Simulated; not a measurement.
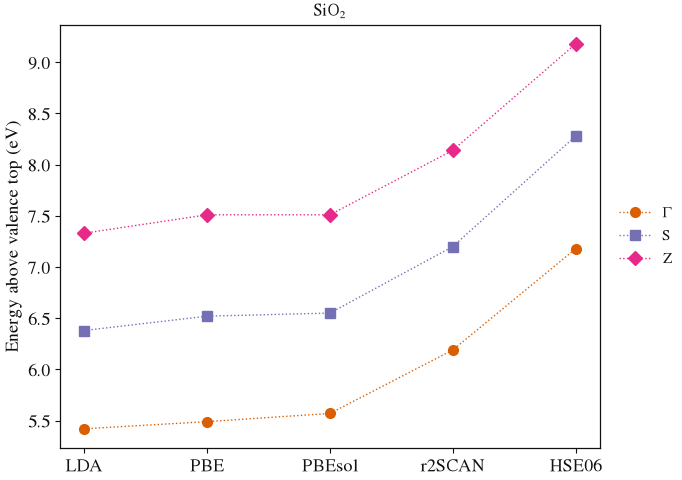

Lowest conduction level at each named k point, counted from the valence-band top at Γ, by several methods on one cell of SiO$_{2}$, space group Imma (No. 74), 12 atoms in the primitive cell; a = 7.03 Å, b = 7.03 Å, c = 7.03 Å, α = 136.18°, β = 94.40°, γ = 101.64°. All runs are without spin-orbit coupling and carry no moments. In reduced coordinates of the cell that was run, S is (−0.5, 0, 0) and Z is (−0.5, 0.5, −0.5).

Does HSE06 shift these levels rigidly from PBE?

The shifts are +1.69 eV at Γ, +1.76 eV at S and +1.67 eV at Z, and at points that aren't plotted +1.69 eV (R), +1.78 eV (T) and +1.62 eV (W): over the named points that both runs hold, a spread of 0.16 eV on a mean of 1.70 eV, so one shift describes them well.

How do the methods rank at Γ?

From low to high: LDA 5.42, PBE 5.49, PBEsol 5.57, r2SCAN 6.19, HSE06 7.18 eV.

Do the methods agree on which of these conduction levels is lowest?

Yes: all put it at Γ.

| method | program | Γ (eV) | S (eV) | Z (eV) |
| --- | --- | --- | --- | --- |
| LDA | unnamed code | 5.42 | 6.38 | 7.33 |
| PBE | unnamed code | 5.49 | 6.52 | 7.51 |
| PBEsol | unnamed code | 5.57 | 6.55 | 7.51 |
| r2SCAN | unnamed code | 6.19 | 7.20 | 8.14 |
| HSE06 | unnamed code | 7.18 | 8.28 | 9.18 |

Settings. LDA: built-in PAW, 6×6×6 k mesh, 420 eV cutoff, Fermi-Dirac smearing of 0.05 eV. PBE: built-in PAW, 8×8×8 k mesh, 420 eV cutoff, Fermi-Dirac smearing of 0.05 eV. PBEsol: built-in PAW, 6×6×6 k mesh, 420 eV cutoff, Fermi-Dirac smearing of 0.05 eV. r2SCAN: built-in PAW, 6×6×6 k mesh, 500 eV cutoff, Fermi-Dirac smearing of 0.05 eV. HSE06: built-in PAW, 4×4×4 k mesh, 420 eV cutoff, Fermi-Dirac smearing of 0.05 eV.

The usual form of SiO2 is α-quartz. LDA, PBEsol, r2SCAN and HSE06: the PAW data sets were made with another functional. LDA, GGA and most meta-GGA functionals understate gaps. In reduced coordinates of the cell that was run, R is (0, 0, −0.5), T is (0, −0.5, 0) and W is (−0.25, −0.25, −0.25).

Wall time of the runs with 12 atoms in the input: PBE single point, 9.5 s on 4 threads; PBEsol band structure, 23 s on 4 threads; LDA band structure, 34 s on 4 threads; r2SCAN band structure, 40 s on 4 threads; HSE06 single point, 47 s on one NVIDIA H100 GPU, with 2 threads. They ran on 2 to 4 threads of various AMD EPYC and Arm Neoverse processors, plus one NVIDIA H100 GPU for one of the runs. This isn't a like-for-like benchmark. The hosts were shared with other jobs. The program was a development build.
